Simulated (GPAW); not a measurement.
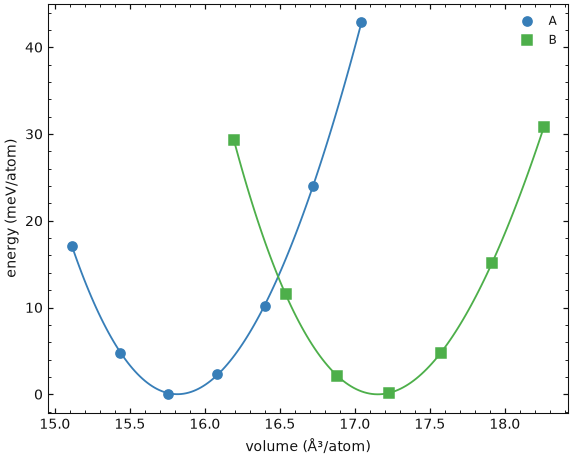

The figure compares two calculations of the energy against volume, each curve from its own zero. The first is for TiPd, space group Pm-3m (No. 221).

The cell holds 2 atoms.

Method: PAW DFT in plane waves, on a grid or in atomic orbitals, no spin polarisation; energies at scaled volumes of the given cell, shape and fractions fixed, counted from the fit's minimum, third-order Birch-Murnaghan fit (GPAW 26.7.0). Level: r2SCAN.

k mesh 8×8×8; occupations Fermi–Dirac; smearing width 0.05 eV; potentials GPAW PAW data sets (gpaw data 1.2.1); wave cutoff 600 eV; program settings basis pw.

In the second, Pd is replaced by Au on all its sites, which gives TiAu in the same structure.

Which of A and B is the second calculation, and what did the change do?

B. The equilibrium volume rises from 15.82 to 17.15 Å³/atom (+8.4 %) and the bulk modulus falls from 163 to 156 GPa (−4.3 %).

For TiPd, limits of the calculation: the fit and the printed pressures may not fully agree, or the minimum may lie near the end of the range.

For TiAu, limits of the calculation: the fit and the printed pressures may not fully agree, or the minimum may lie near the end of the range; spin-orbit coupling left out, heavy elements.

V0 and the bulk modulus come from third-order Birch–Murnaghan fits.

Time and hardware: of two timed runs behind this (r2SCAN equation of state; inputs of 2 atoms), the shorter took 4.6 min of wall time and the longer 6.6 min, on one thread of Arm Neoverse V2. The hosts were shared with other jobs, which can slow a run.
